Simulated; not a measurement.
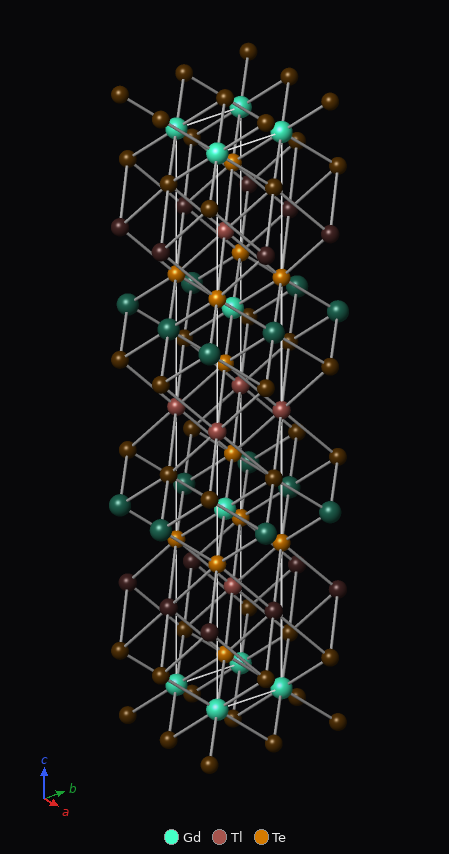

Structure drawing (ball-and-stick), viewed slightly off an axis. The conventional unit cell is outlined; an atom on or near a face, edge or corner is repeated at each equivalent position. Every bond is drawn to its end, so some atoms lie outside the box, in fainter colours.

Pairs joined by sticks: Gd–Te up to 3.94 Å, Te–Tl up to 3.68 Å (cut-off distances).

Question: What composition does the cell have?

Answer: GdTlTe$_{2}$. The cell holds 3 Gd, 3 Tl, 6 Te, counting shared atoms by their share.

Question: Which Bravais lattice does it have?

Answer: Rhombohedral (trigonal R) lattice; the crystal system is trigonal.

Question: Give the prototype.

Answer: Α-NaFeO₂ type.

The structure comes from a structure listed in the Materials Project. Earlier steps of the study, as a rule a relaxation of our own, may have changed the cell and positions, so they can lie some per cent off the listed ones. The program was used for an electronic-structure calculation on it.

Time and hardware: the run behind this (4 atoms in its input) took 26 s of wall time on 2 threads of Arm Neoverse V2, with a peak memory of 0.68 GiB. The host was shared with other jobs. The program was a development build.
